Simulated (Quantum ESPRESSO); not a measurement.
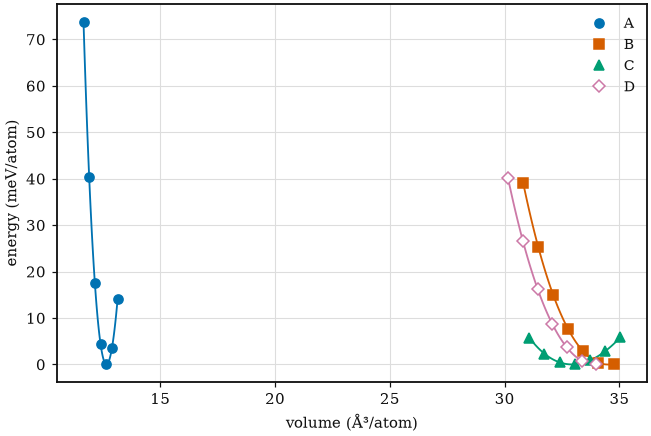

Plotted: energy against volume, with one curve for each compound, for KBr, SiRu, SrCd and SrTl (all in space group Pm-3m (No. 221)). The labels are replaced by letters.

How it was computed, with Quantum ESPRESSO 7.5: plane-wave DFT, no spin polarisation; energies at scaled volumes of the given cell, shape and fractions fixed, counted from the fit's minimum, third-order Birch-Murnaghan fit. Level: PBE.

occupations Fermi–Dirac; smearing width 0.05 eV; potentials SSSP 1.3 efficiency PBE.

Q: Which letter stands for which compound?

A: A: SiRu; B: SrTl; C: KBr; D: SrCd.

Keep in mind: the fit and the printed pressures may not fully agree, or the minimum may lie near the end of the range (SrCd); spin-orbit coupling left out, heavy elements (SrTl).

Time and hardware: 4 timed runs behind this (PBE equation of state; inputs of 2 atoms) needed 97 s to 4.6 min of wall time each, on one thread of Arm Neoverse V1 or Intel Xeon 6975P-C (Granite Rapids). The hosts were shared, so the times are rough.
